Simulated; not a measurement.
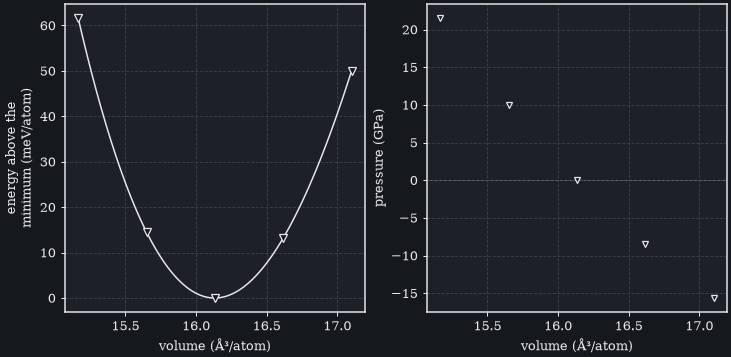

The plot gives the computed energy above the minimum and pressure against volume for W, space group Im-3m (No. 229).

Structure:
```yaml
crystal:
  lattice:
    - [-1.59178, 1.59178, 1.59178]
    - [1.59178, -1.59178, 1.59178]
    - [1.59178, 1.59178, -1.59178]
  atoms:
    - { symbol: W, position: [0.00000, 0.00000, 0.00000] }
```

Computed with an electronic-structure code: third-order Birch-Murnaghan fit to density functional energies at scaled volumes of the given relaxed cell, shape and atoms relaxed at each volume (as far as symmetry leaves them free); energies count from the fitted minimum; plane waves with PAW datasets, Γ-centred k mesh. Level: PBE, no spin polarisation.

| setting | value |
| --- | --- |
| wave cutoff | 420 eV |
| k mesh | 18×18×18 |
| occupations | Gaussian |
| smearing width | 0.1 eV |

### How stiff is the solid, and where is its volume at rest?

A third-order Birch–Murnaghan fit gives V0 = 16.13 Å³/atom, B0 = 305 GPa and B′ = 4.4.

### How does the pressure vary with volume?

It falls from 21.56 GPa at volume 15.165 Å³/atom to −15.63 GPa at 17.101 Å³/atom, and changes sign near 16.13 Å³/atom.

The computed values:

| volume (Å³/atom) | energy above the minimum (meV/atom) | pressure (GPa) |
| --- | --- | --- |
| 15.165 | 61.7 | 21.56 |
| 15.649 | 14.5 | 9.93 |
| 16.133 | 0.0 | 0.00 |
| 16.617 | 13.2 | −8.45 |
| 17.101 | 50.0 | −15.63 |

Wall-clock times, where recorded: PBE single point (4 runs), 1.3 to 1.5 s each on one thread of Intel Xeon Platinum 8488C (Sapphire Rapids); PBE cell relaxation, 2.5 s on 4 threads of Arm Neoverse V2. Launch command of the longest: `dft run input.yaml --threads 4 --pin off --max-ram 11264MiB --backend cpu --events-out ev --progress --plain --runs-dir out`. This isn't a like-for-like benchmark. The hosts were shared, so the times are rough. The program was a development build.
